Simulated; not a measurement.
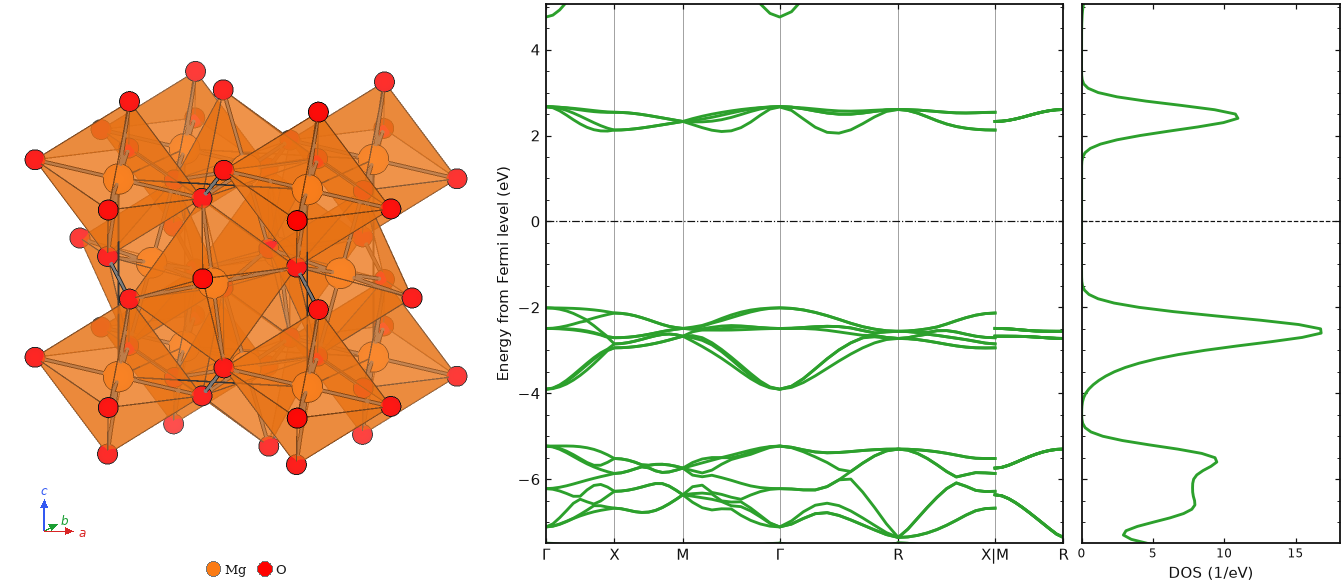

Write a caption that states what the plot shows.

Band structure and density of states of MgO2, space group Pa-3, 12 atoms in the cell (cubic a = 4.829 Å), beside the structure. Level of theory: RPBE, built-in PAW, no spin polarisation, no spin-orbit coupling, 6×6×6 k mesh, 420 eV cutoff, Fermi-Dirac smearing of 0.05 eV. Energies are counted from the Fermi level. The DOS curve is built from the levels of the k mesh with Gaussians 0.55 eV wide, which also blur the band edges; ripples of that width can come from the mesh.

The bands leave a gap. The gap along this path is 4.07 eV and indirect, from the valence-band top at Γ to the conduction-band bottom between Γ and R; the smallest direct gap is 4.19 eV, between Γ and X. At X the lowest conduction band lies only 0.07 eV higher. Two bands meet at the valence-band top at Γ: it is doubly degenerate (spin aside). The top valence band spans 0.5 eV and the lowest conduction band 0.6 eV. The direct gaps are 4.68 eV at Γ, 5.16 eV at R and 4.82 eV at M.

The PAW data sets were made with another functional. LDA, GGA and most meta-GGA functionals understate gaps. The cell is at 11 GPa in this functional. The cell is a database's computed one.

Timing: the RPBE band structure behind this (12 atoms in its input) needed 7.2 s (wall time) on 4 threads of Arm Neoverse V2, with a peak memory of 0.56 GiB. The command was `dft run input.yaml --threads 4 --pin off --max-ram 11264MiB --backend cpu --events-out ev --progress --plain --runs-dir out`. The host was shared, so the time is rough. The program was a development build.
